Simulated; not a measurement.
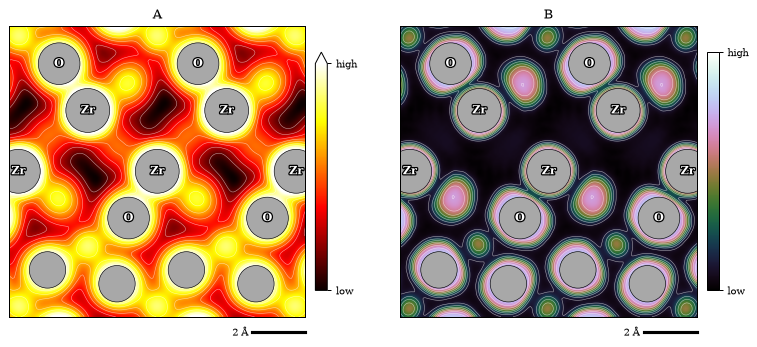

ZrO2: 2 fields on the (010) plane of the conventional cell, with unlabelled colour scales. Grey discs cover the atomic cores.

Space group Pbca; a structure from a database of computed crystals, not necessarily the ambient phase.

The calculation used an electronic-structure code, DFT, r2SCAN, plane-wave PAW, default files, scalar-relativistic, frozen cores.

```
CELL_PARAMETERS angstrom
5.21884 0.00000 0.00000
0.00000 5.31038 0.00000
0.00000 0.00000 10.21635
ATOMIC_POSITIONS crystal
Zr 0.54094 0.84118 0.13815
Zr 0.95906 0.34118 0.13815
Zr 0.45906 0.34118 0.36185
Zr 0.04094 0.84118 0.36185
Zr 0.95906 0.15882 0.63815
Zr 0.54094 0.65882 0.63815
Zr 0.45906 0.15882 0.86185
Zr 0.04094 0.65882 0.86185
O 0.83463 0.66987 0.03380
O 0.66537 0.16987 0.03380
O 0.24891 0.08711 0.22457
O 0.25109 0.58711 0.22457
O 0.74891 0.08711 0.27543
O 0.75109 0.58711 0.27543
O 0.16537 0.16987 0.46620
O 0.33463 0.66987 0.46620
O 0.66537 0.33013 0.53380
O 0.83463 0.83013 0.53380
O 0.24891 0.41289 0.72457
O 0.25109 0.91289 0.72457
O 0.74891 0.41289 0.77543
O 0.75109 0.91289 0.77543
O 0.16537 0.33013 0.96620
O 0.33463 0.83013 0.96620
```

The panels show electron localisation function and valence pseudo-density in some order. Assign them.

Panel A: valence pseudo-density. Panel B: electron localisation function. From the grid: Zr–O (2.06 Å): the density is about 0.74 e/Å³ at the midpoint; the ELF peaks at about 0.85 in the valence shell of O, 0.6 Å from its nucleus, and drops to about 0.25 between the two atoms: no localised pair shows between them.

Time and hardware: the run behind this (24 atoms in its input) took 51 s of wall time on one thread of AMD EPYC 9R14 (Zen 4), with a peak memory of 1.3 GiB. Command: `dft run input.yaml --threads 1 --pin off --max-ram 3072MiB --backend cpu --events-out ev --progress --plain --runs-dir out`. The host was shared, and the program was a development build.
